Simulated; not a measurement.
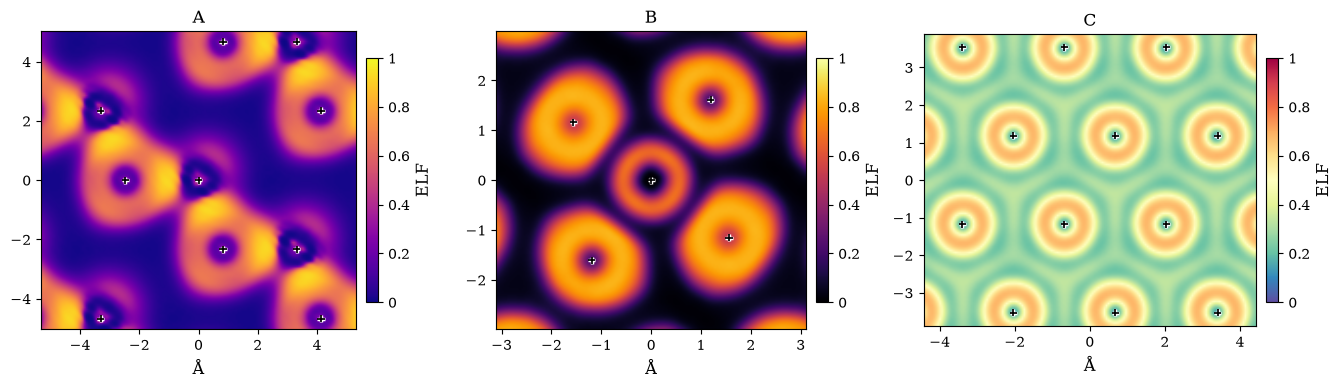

The electron localisation function of 3 systems, each on a plane through atoms (crosses mark nuclei in the plane).

Method: DFT PBE, scalar-relativistic, plane waves, PAW.

System 1: Ru, the (001) plane of the conventional cell. Space group P6₃/mmc; a cell that goes back to a database of computed crystals (as listed there, or changed since), not necessarily the ambient phase; computed without spin polarisation.

```
CELL_PARAMETERS angstrom
2.72000 0.00000 0.00000
-1.36000 2.35559 0.00000
0.00000 0.00000 4.29677
ATOMIC_POSITIONS crystal
Ru 0.33333 0.66667 0.25000
Ru 0.66667 0.33333 0.75000
```

System 2: AlAs, the (100) plane of the calculation cell. Space group F-43m; a cell that goes back to a database of computed crystals (as listed there, or changed since), not necessarily the ambient phase.

```yaml
crystal:
  lattice:
    - [-5.72791, -5.72791, 5.72791]
    - [5.72791, 5.72791, 5.72791]
    - [-5.72791, 5.72791, -5.72791]
  atoms:
    - { symbol: Al, position: [0.75000, 0.50000, 0.75000] }
    - { symbol: Al, position: [0.00000, 0.50000, 0.50000] }
    - { symbol: Al, position: [0.75000, 0.75000, 0.50000] }
    - { symbol: Al, position: [0.25000, 0.50000, 0.25000] }
    - { symbol: Al, position: [0.00000, 0.75000, 0.25000] }
    - { symbol: Al, position: [0.75000, 0.00000, 0.25000] }
    - { symbol: Al, position: [0.50000, 0.50000, 0.00000] }
    - { symbol: Al, position: [0.25000, 0.75000, 0.00000] }
    - { symbol: Al, position: [0.00000, 0.00000, 0.00000] }
    - { symbol: Al, position: [0.75000, 0.25000, 0.00000] }
    - { symbol: Al, position: [0.50000, 0.75000, 0.75000] }
    - { symbol: Al, position: [0.25000, 0.00000, 0.75000] }
    - { symbol: Al, position: [0.00000, 0.25000, 0.75000] }
    - { symbol: Al, position: [0.50000, 0.00000, 0.50000] }
    - { symbol: Al, position: [0.25000, 0.25000, 0.50000] }
    - { symbol: Al, position: [0.50000, 0.25000, 0.25000] }
    - { symbol: As, position: [0.00000, 0.75000, 0.00000] }
    - { symbol: As, position: [0.25000, 0.75000, 0.75000] }
    - { symbol: As, position: [0.00000, 0.00000, 0.75000] }
    - { symbol: As, position: [0.50000, 0.75000, 0.50000] }
    - { symbol: As, position: [0.25000, 0.00000, 0.50000] }
    - { symbol: As, position: [0.00000, 0.25000, 0.50000] }
    - { symbol: As, position: [0.75000, 0.75000, 0.25000] }
    - { symbol: As, position: [0.50000, 0.00000, 0.25000] }
    - { symbol: As, position: [0.25000, 0.25000, 0.25000] }
    - { symbol: As, position: [0.00000, 0.50000, 0.25000] }
    - { symbol: As, position: [0.75000, 0.00000, 0.00000] }
    - { symbol: As, position: [0.50000, 0.25000, 0.00000] }
    - { symbol: As, position: [0.25000, 0.50000, 0.00000] }
    - { symbol: As, position: [0.75000, 0.25000, 0.75000] }
    - { symbol: As, position: [0.50000, 0.50000, 0.75000] }
    - { symbol: As, position: [0.75000, 0.50000, 0.50000] }
```

System 3: TiO$_{2}$, the (111) plane of the conventional cell. Space group P4₂/mnm; a cell that goes back to a database of computed crystals (as listed there, or changed since), not necessarily the ambient phase; computed without spin polarisation.

Question: Match each panel to its system.

Answer: Panel A is system 2, AlAs: the plane holds Al and As. Al–As (2.48 Å): the ELF peaks at about 0.90 between the atoms: a shared electron pair. Panel B is system 3, TiO$_{2}$: the plane holds Ti and O. Ti–O (1.96 Å): the ELF peaks at about 0.80 in the valence shell of O, 0.6 Å from its nucleus, and is about 0.20 at the midpoint: no shared electron pair shows on this line. Panel C is system 1, Ru: the plane holds Ru. Ru–Ru (2.72 Å): the ELF is about 0.30 at the midpoint.

Wall time of the runs: PBE cell relaxation (2 atoms), 8.6 s; PBE single point (2 runs, 6 to 32 atoms), 4.6 to 13 s each. They ran on 4 threads of Arm Neoverse V1. Launch command of the longest: `dft run input.yaml --threads 4 --pin off --max-ram 6144MiB --backend cpu --events-out ev --progress --plain --runs-dir out`. Each time covers all that its run computed. The hosts were shared with other jobs. The program was a development build.
